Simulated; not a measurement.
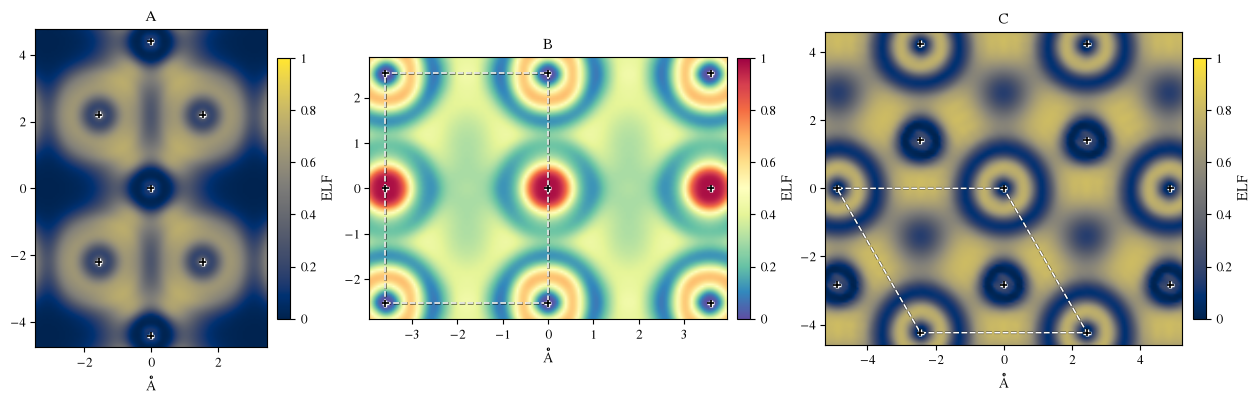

The ELF of 3 systems, each on a plane through atoms (crosses mark nuclei in the plane).

The calculation used an electronic-structure code, DFT r2SCAN, scalar-relativistic, plane waves, PAW.

System 1: Sc₂Al, the (001) plane of the conventional cell. Space group P6₃/mmc; a cell that goes back to a database of computed crystals (as listed there, or changed since), not necessarily the ambient phase.

```
CELL_PARAMETERS angstrom
4.89261 0.00000 0.00000
-2.44631 4.23713 0.00000
0.00000 0.00000 6.16142
ATOMIC_POSITIONS crystal
Sc 0.00000 0.00000 0.00000
Sc 0.00000 0.00000 0.50000
Sc 0.33333 0.66667 0.75000
Sc 0.66667 0.33333 0.25000
Al 0.33333 0.66667 0.25000
Al 0.66667 0.33333 0.75000
```

System 2: TiCo₃, the (101) plane of the conventional cell. Space group Pm-3m; spin-polarised.

```
Ti Co
1.0
     3.58720    0.00000    0.00000
     0.00000    3.58720    0.00000
     0.00000    0.00000    3.58720
Ti Co
1 3
Direct
  0.00000 0.00000 0.00000
  0.00000 0.50000 0.50000
  0.50000 0.00000 0.50000
  0.50000 0.50000 0.00000
```

System 3: AlAs₂, the (011) plane of the conventional cell. Space group Fm-3m; started from the fluorite_225 prototype, which need not be the ambient phase; computed without spin polarisation.

```
Al As
1.0
     6.24024    0.00000    0.00000
     0.00000    6.24024    0.00000
     0.00000    0.00000    6.24024
Al As
4 8
Direct
  0.00000 0.00000 0.00000
  0.50000 0.50000 0.00000
  0.50000 0.00000 0.50000
  0.00000 0.50000 0.50000
  0.25000 0.25000 0.25000
  0.75000 0.75000 0.25000
  0.75000 0.25000 0.75000
  0.25000 0.75000 0.75000
  0.75000 0.25000 0.25000
  0.25000 0.75000 0.25000
  0.25000 0.25000 0.75000
  0.75000 0.75000 0.75000
```

Which map belongs to which system?

Answer. Panel A is system 3, AlAs₂: the plane holds Al and As. Al–As (2.70 Å): the ELF peaks at about 0.75 between the atoms. Panel B is system 2, TiCo₃: the plane holds Ti and Co. Ti–Co (2.54 Å): the ELF is about 0.25 at the midpoint; no shared electron pair shows on this line. Panel C is system 1, Sc₂Al: the plane holds Sc and Al. Sc–Al (2.82 Å): the ELF peaks at about 0.60 in the valence shell of Al, 1.1 Å from its nucleus, and is about 0.35 at the midpoint.

Wall-clock times: r2SCAN single point (6 atoms), 52 s; r2SCAN cell relaxation (2 runs, 3 to 4 atoms), 66 s to 6.6 min each. They ran on one thread of Intel Xeon Platinum 8259CL (Skylake/Cascade Lake). Launch command: `dft run input.yaml --threads 1 --pin off --max-ram 2560MiB --backend cpu --events-out ev --progress --plain --runs-dir out`. The times give a sense of scale, and aren't a controlled comparison. The hosts were shared with other jobs. The program was a development build.
